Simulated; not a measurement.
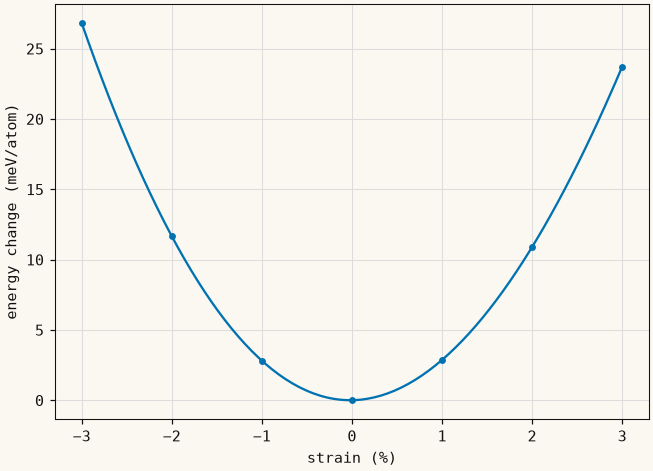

The figure shows the energy change against strain for Al₂Ru, space group I4/mmm (No. 139).

Cell as given: a = 3.121 Å, b = 3.121 Å, c = 8.423 Å, α = 90.00°, β = 90.00°, γ = 90.00°; 6 atoms.

Calculation: energy, stress and cell of a relaxed crystal along a series of strains, atoms and what the cell freedom names relaxed within the symmetry; plane waves with PAW datasets, Γ-centred k mesh; energies extrapolated to zero smearing. Level: PBEsol, no spin polarisation.

- wave cutoff: 420 eV
- k mesh: 12×12×4
- occupations: Gaussian
- smearing width: 0.1 eV
- strain kind: biaxial in the ab plane
- cell freedom: length and tilt of c free

Tabulate the plotted points.

```
strain (%)  energy change (meV/atom)
        -3                     26.82
        -2                     11.66
        -1                      2.81
         0                      0.00
         1                      2.86
         2                     10.89
         3                     23.71
```

Wall time of the runs with 6 atoms in the input: PBEsol single point, 11 s on one thread of Intel Xeon Platinum 8259CL (Skylake/Cascade Lake); PBEsol cell relaxation (6 runs), 42 to 58 s each on one thread of Arm Neoverse V2. Each time covers all that its run computed. The hosts were shared, and the program was a development build.
